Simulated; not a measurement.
Given this structure:

```
Sn O
1.0
     3.31561    0.00000    0.00000
     0.00000    5.70500    0.00000
     0.00000    0.00000    3.89416
Sn O
2 2
Cartesian
  0.0000 1.3338 2.0490
  1.6578 4.3712 0.1019
  0.0000 5.0510 2.8187
  1.6578 0.6540 0.8716
```

### Describe what this structure looks like.

The structure is one of SnO. Space group: Pmn2_1 (No. 31). Lattice: primitive orthorhombic. With Z = 2, the cell contains 2 Sn, 2 O. Sn bonds to three O in a trigonal pyramidal arrangement at 2.13 to 2.14 Å. Around each O lie three Sn at 2.13 to 2.14 Å. The contacts within bonding distance build SnO layers parallel to (010).

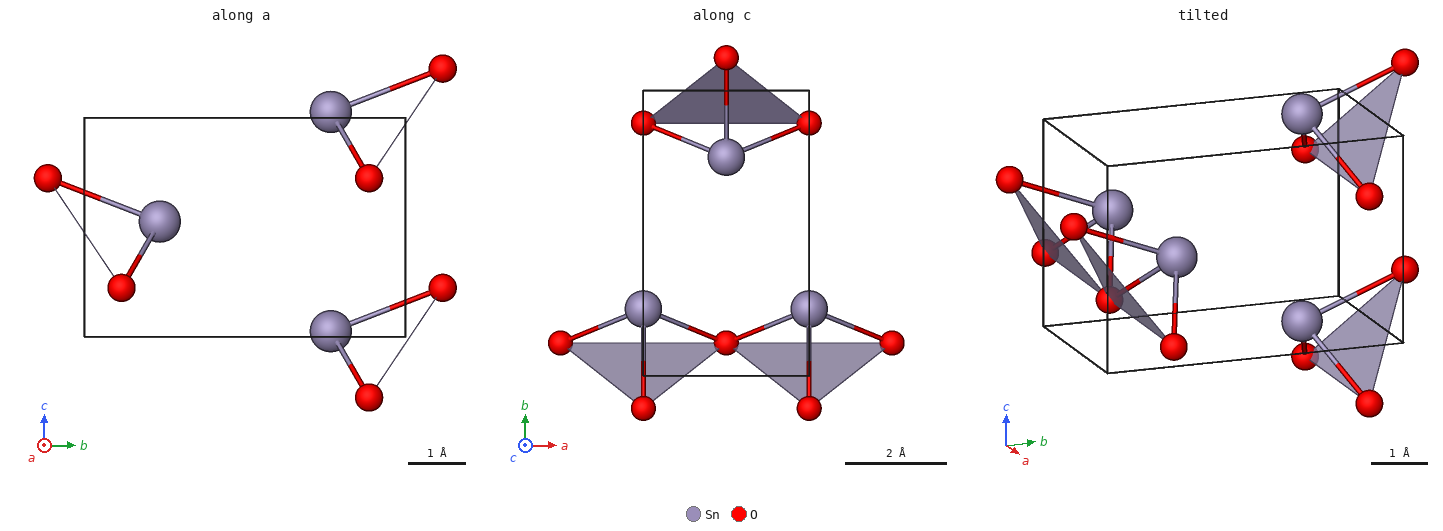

Shown here is a polyhedral view of the crystal, taken along the a axis, along the c axis and slightly off an axis. Atoms at the boundary of the conventional unit cell (the box) are drawn once for each face, edge or corner they touch. Some neighbours outside the box are added.

It derives from a structure listed in the Materials Project. Earlier steps of the study, as a rule a relaxation of our own, may have changed the cell and positions, so they can lie some per cent off the listed ones. It was the input of a calculation with the program.

Cost: the PBEsol single point behind this (8 atoms in its input) needed 28 s (wall time) on 2 threads of Intel Xeon at 2.5 GHz (Skylake/Cascade Lake), with a peak memory of 0.53 GiB. Launch command: `dft run input.yaml --threads 2 --pin off --max-ram 5120MiB --backend cpu --events-out ev --progress --plain --runs-dir out`. The host was shared, and the program was a development build.
